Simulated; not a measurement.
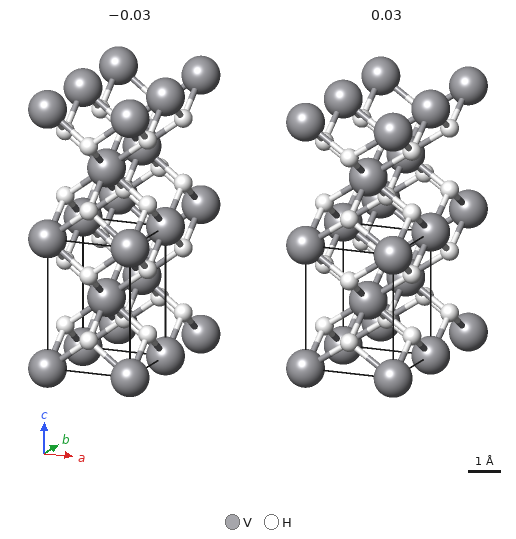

A crystal of VH2 (set up in Fm-3m), under biaxial strain in the a–b plane (c relaxed, atoms fixed by symmetry), with energies (extrapolated to zero smearing) counted from the relaxed crystal, which is the row at zero; the cubic crystal is set up in a tetragonal cell with a = a(cubic)/√2 and c = a(cubic). The picture shows the first and the last member. Style: ball-and-stick. Shown: the cell of the calculation, repeated 1 × 2 × 2 with one cell outlined, slightly off an axis.

Computed with an electronic-structure code: DFT PBEsol, scalar-relativistic, plane waves, PAW. (plane-wave cutoff 420 eV; k-point mesh 12 × 12 × 8; occupations gaussian; smearing width 0.1 eV; no spin polarisation; force threshold 0.008 eV/Å)

```
strain  energy (meV/atom)  a (Å)  c (Å)
 −0.03              11.90  2.856  4.274
 −0.02               5.25  2.886  4.235
 −0.01               1.30  2.915  4.199
   0.0               0.00  2.945  4.164
  0.01                  ?      ?      ?
  0.02               4.90  3.003  4.096
  0.03              10.71  3.033  4.061
```

Question: One row is withheld. What does the calculation give there?

Answer: A parabola through three neighbouring rows (0.0, 0.02, 0.03) gives, with Lagrange weights, (0.3333)(0.00) + (1.0000)(4.90) + (−0.3333)(10.71) = 1.33 meV/atom. The calculation gives 1.27 meV/atom (a = 2.974 Å, c = 4.130 Å). The estimate is 0.06 meV/atom too high. From the first member to the last: V–V 2.856 → 3.033 Å, H–V 1.784 → 1.825 Å, V–V 2.940 → 2.953 Å.

The whole series:

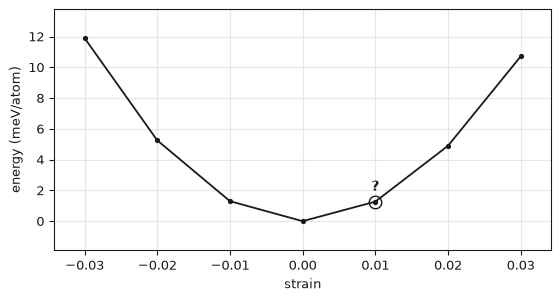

Whether another phase lies lower wasn't checked.

Wall time of the runs with 6 atoms in the input, where recorded: PBEsol single point, 3.2 s on one thread of Intel Xeon 6975P-C (Granite Rapids); PBEsol cell relaxation (6 runs), 26 to 42 s each on one thread of Arm Neoverse V1. Launch command: `dft run input.yaml --threads 1 --pin off --max-ram 2560MiB --backend cpu --events-out ev --progress --plain --runs-dir out`. Each time covers all that its run computed. The hosts were shared with other jobs. The program was a development build.
